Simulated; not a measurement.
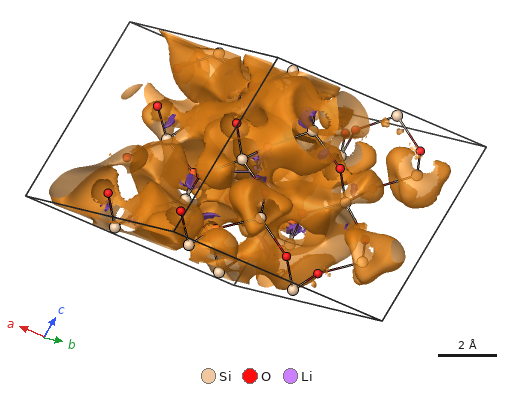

*Interstitial Li in SiO2 (48-site supercell, charge +1 at the neutral defect's positions). Change of density from the neutral defect, for each electron removed, positive where density is lost: orange surfaces at +0.002 and purple ones at −0.002 1/Å³, in the supercell (defect at the centre) seen at an oblique angle (the regions close to the nuclei are left out). Cores are masked to 0.8 Å (Si), 0.6 Å (O) and 0.8 Å (Li).*

Host space group I-42d; k mesh 2×2×2, Gaussian smearing of 0.05 eV; spin-polarised; the charge is compensated by a uniform background, with no correction for the cell's size. The Li atom has relaxed 0.6 Å away from where it was put; distances are from its end position. Periodic copies of the defect are only 9.5 Å apart, so its states may overlap. The defect started at one place with small seeded moments; other sites and spin states weren't tried.

These are results of DFT PBE, scalar-relativistic, plane waves, PAW, not measurements.

In a PAW calculation such maps are meaningful between the atoms, not at the nuclei.

**Does the defect hold the charge?**

The map is the change of the whole density, so it holds the host's screening as well as the carrier: about 10 % of it stands above the even share that like atoms far from the site hold, and about 15 % lies on the five atoms within 2.2 Å of the site, out of 49.
- Shares are sums over atomic cells sized by the Bader volumes.
- Neither charge state keeps a moment in this calculation; in the one with an odd electron count both spins share partly filled bands, which isn't shown to be the ground state.
- The neutral cell has no gap at its Fermi level: its highest electrons sit in a partly filled band, so moments needn't be whole; PBE's narrow gaps, its spreading of carriers and the small cell can add to this.

Cost: 4 timed runs behind this (inputs of 48 to 49 atoms) took 5.9 s to 4.9 min of wall time each, on 4 threads of Intel Xeon Platinum 8259CL (Skylake/Cascade Lake). Launch command: `dft run input.yaml --threads 4 --pin off --max-ram 10240MiB --backend cpu --events-out ev --progress --plain --runs-dir out`. The machines were shared with other jobs. The program was a development build.
